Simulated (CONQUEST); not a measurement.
## Single-point calculation at one volume of an equation of state, with input and output: CdTe

The run: single-point calculation at one volume of an equation of state of CdTe (F-43m, 4 atoms in the cell). Method and program: Kohn-Sham DFT of a periodic cell, PBEsol, PseudoDojo NC PBEsol, no spin polarisation (CONQUEST 1.3).

The structure derives from an entry of the Crystallography Open Database. It belongs to a series of runs on one base structure; here: volume scaled by 1.0.

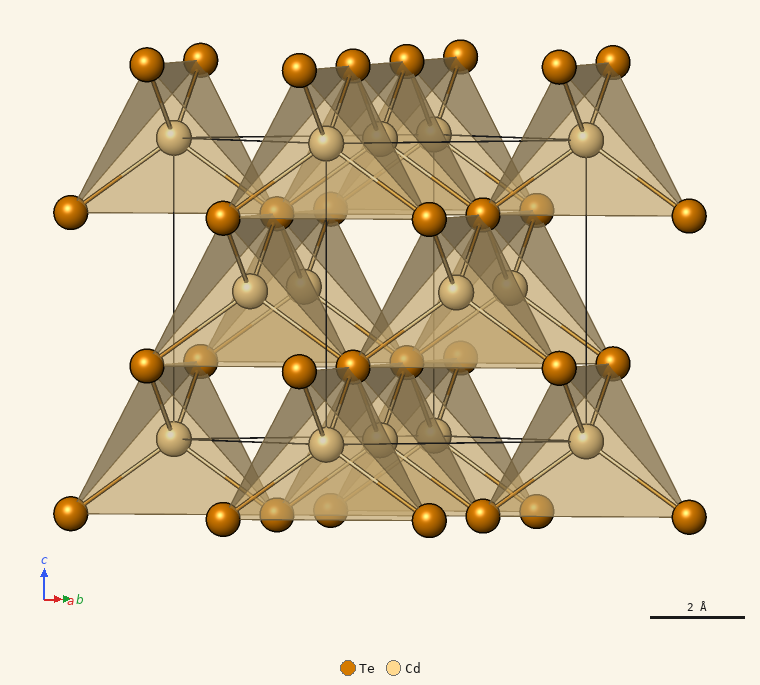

The structure as given in the input (polyhedral view of the cell 2 times as large as that of the calculation, set on its symmetry axes, seen at an oblique angle; polyhedra are completed across the faces of the cell). An atom can appear more than once, as a periodic image.

**Input file**
```
IO.Title CdTe
IO.Coordinates coords.dat
IO.FractionalAtomicCoords T
IO.Iprint 2
IO.Iprint_init 1
General.NumberOfSpecies 2
General.PseudopotentialType hamann
AtomMove.TypeOfRun static
AtomMove.FullStress T
Grid.PointsAlongX 48
Grid.PointsAlongY 48
Grid.PointsAlongZ 60
DM.SolutionMethod diagon
Diag.MPMesh T
Diag.GammaCentred T
Diag.MPMeshX 6
Diag.MPMeshY 6
Diag.MPMeshZ 4
Diag.kT 0.00183747
minE.SCTolerance 1e-6
SC.MaxIters 100
IO.AtomChargeOutput T
%block ChemicalSpeciesLabel
1 127.600 Te
2 112.410 Cd
%endblock
```

Run on 1 thread of Intel Xeon (Sapphire Rapids), 32 GiB of memory available, shared host.

Launch command:
```bash
OMP_NUM_THREADS=1 Conquest
```

**Output**
```
Simulation cell dimensions:     8.5653 a0 x     8.5653 a0 x    12.1131 a0

      Atomic coordinates (a0)
         Atom         X         Y         Z  Species
            1    0.0000    4.2826    3.0283        1
            2    4.2826    0.0000    9.0849        1
            3    0.0000    0.0000    0.0000        2
            4    4.2826    4.2826    6.0566        2

         Monkhorst-Pack mesh:   6 x   6 x   4 gamma-centred
        This calculation includes non-local pseudopotentials,
         with a maximum core radius of      6.86982683

    Job title: CdTe
    Job to be run: static calculation

    Ground state search:
      Support functions represented with PAO basis
      1:1 PAO to SF mapping
      Non-spin-polarised electrons
      Solving for the K matrix using diagonalisation
      Using Fermi-Dirac smearing

    Integration grid size:     48 x   48 x   60

    Integration grid spacing:  0.178 a0 x 0.178 a0 x 0.202 a0

    Number of species:  2
    --------------------------------------------------------
    |   #  mass (au)  Charge (e)  SF Rad (a0)  NSF  Label  |
    --------------------------------------------------------
    |   1    127.600      16.000        7.268   18  Te     |
    |   2    112.410      20.000        7.066   19  Cd     |
    --------------------------------------------------------
          SCF tolerance:                 0.00000100
          SCF iterations:               100

    LibXC version:  6. 2. 2
    Using the GGA functional Perdew, Burke & Ernzerhof SOL
    Using the GGA functional Perdew, Burke & Ernzerhof SOL

           radial cut-off to be used is taken to be max PAO cut-off radius for this species:    6.869827

           greatest ang. mom. for making density from PAOs:  2

           radial cut-off to be used is taken to be max PAO cut-off radius for this species:    6.684721

           greatest ang. mom. for making density from PAOs:  2
    Minimum blocs/proc is     2160. Maximum blocs/proc is     2160
    set_atom_dens: In set_atomic_density, electrons :      72.000000000000
 matrix_size & matrix_size_padH =           74          74

    Screened ion int: energy:    -446.615332441915 Ha

    new_SC_potl: Starting.  Tolerance:  0.10000E-05

    PulayMixSC: Starting Pulay mixing, A_up =  0.500 A_dn =  0.500
    PulayMixSC: Spin non-polarised calculation.
          Harris-Foulkes Energy            :      -559.804953300518605 Ha
          (TS=0 as O(N) or entropic contribution is negligible)
          DFT Total Energy                 :      -559.759523043180252 Ha
          Total number of electrons        :        72.000000000000568
    PulayMixSC: Pulay iteration     1 residual:              0.11037E-02
          Harris-Foulkes Energy            :      -559.784659693183698 Ha
          GroundState Energy (E-(1/2)TS)   :      -559.784659725528400 Ha
          Free Energy (E-TS)               :      -559.784659757873101 Ha
          DFT Total Energy                 :      -559.783037398581882 Ha
          Total number of electrons        :        72.000034904643215
    PulayMixSC: Pulay iteration     2 residual:              0.43300E-03
          Harris-Foulkes Energy            :      -559.783812402245758 Ha
          GroundState Energy (E-(1/2)TS)   :      -559.783812409010352 Ha
          Free Energy (E-TS)               :      -559.783812415774946 Ha
          DFT Total Energy                 :      -559.783667844489401 Ha
          Total number of electrons        :        72.000050654650323
    PulayMixSC: Pulay iteration     3 residual:              0.19539E-03
          Harris-Foulkes Energy            :      -559.783692824355057 Ha
          GroundState Energy (E-(1/2)TS)   :      -559.783692833573241 Ha
          Free Energy (E-TS)               :      -559.783692842791311 Ha
          DFT Total Energy                 :      -559.783690928764486 Ha
          Total number of electrons        :        72.000069900245620
    PulayMixSC: Pulay iteration     4 residual:              0.19200E-04
          Harris-Foulkes Energy            :      -559.783691451417440 Ha
          GroundState Energy (E-(1/2)TS)   :      -559.783691460481805 Ha
          Free Energy (E-TS)               :      -559.783691469546170 Ha
          DFT Total Energy                 :      -559.783691361977162 Ha
          Total number of electrons        :        72.000071144224123
    PulayMixSC: Pulay iteration     5 residual:              0.49671E-05
          Harris-Foulkes Energy            :      -559.783691380304163 Ha
          GroundState Energy (E-(1/2)TS)   :      -559.783691389288720 Ha
          Free Energy (E-TS)               :      -559.783691398273277 Ha
          DFT Total Energy                 :      -559.783691378399908 Ha
          Total number of electrons        :        72.000071608957327
    PulayMixSC: Pulay iteration     6 residual:              0.38307E-06
    PulayMixSC: Reached SCF tolerance of  0.38307E-06 after      6 iterations
      | Number of electrons      =        72.000072
      |* band energy as 2Tr[K.H] =       -90.503839002630642 Ha
      |  screened ion-ion energy =      -446.615332441914518 Ha
      |  Ha correction           =         2.143238509473330 Ha
      |  XC correction           =       -24.807764306805851 Ha
      | GS Energy as E-(1/2)TS   =      -559.783691389288720 Ha
      | Free Energy as E-TS      =      -559.783691398273277 Ha
      |* Harris-Foulkes energy   =      -559.783691380304163 Ha
      |* DFT total energy        =      -559.783691378399908 Ha
      |  estimated accuracy      =        -0.000000001904255 Ha

    force: Forces on atoms (Ha/a0)
    force:  Atom   X              Y              Z
    force:     1   0.0000000000   0.0000000000  -0.0000000000
    force:     2  -0.0000000000  -0.0000000000   0.0000000000
    force:     3   0.0000000000  -0.0000000000   0.0000000000
    force:     4  -0.0000000000  -0.0000000000   0.0000000000

    force: Maximum force :        0.00000000(Ha/a0) on atom         3 in z direction
    force: Force Residual:        0.00000000 Ha/a0
    force: Total stress:         -2.30158771     0.00000000    -0.00000000 GPa
                            -0.00000000    -2.30158771     0.00000000
                            -0.00000000     0.00000000    -2.25709536
    force: Average pressure:      2.28675693 GPa

    force: Finished force
    get_E_and_F: Change in energy during last step of electronic optimisation:  0.71113E-07

    BIBLIOGRAPHY: Please consider citing the following references in the conquest.bib file

    CONQUEST:         Bowler2002pt, Miyazaki2004, Nakata2020
    Basis:            Bowler2019
    DM:               Bowler:2006xr
    Pseudopotentials: Hamann2013, Bowler2019
    XC references from LibXC:
```

**File coords.dat**
```
    8.5652865876     0.0000000000     0.0000000000
    0.0000000000     8.5652865876     0.0000000000
    0.0000000000     0.0000000000    12.1131444589
4
  0.0000000000   0.5000000000   0.2500000000 1 T T T
  0.5000000000   0.0000000000   0.7500000000 1 T T T
  0.0000000000   0.0000000000   0.0000000000 2 T T T
  0.5000000000   0.5000000000   0.5000000000 2 T T T
```

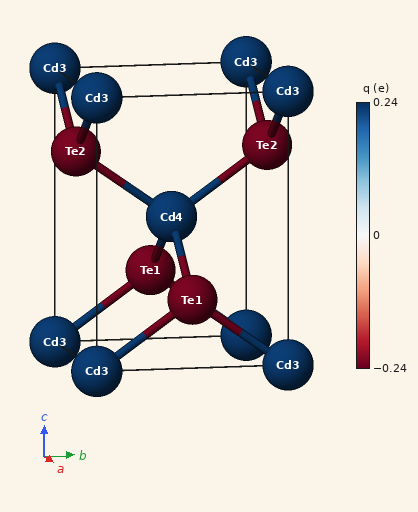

Mulliken charges, as the colour of each atom (ball-and-stick view of the cell of the calculation, seen slightly off an axis; atoms are numbered from 1 in the order of the input; Mulliken charges depend strongly on the basis). By element: Te −0.23 and Cd +0.23 e.

**Key numbers**

- outcome: converged
- space group (tolerance 0.01 Å): F-43m (216)
- electrons treated: 72
- free energy: −15232.4902 eV
- gap on the k-point mesh: 0.99 eV
- pressure: 2.29 GPa
- largest force (length of the vector): under 0.001 eV/Å
- wall time: 33 s
- peak memory: 0.71 GiB
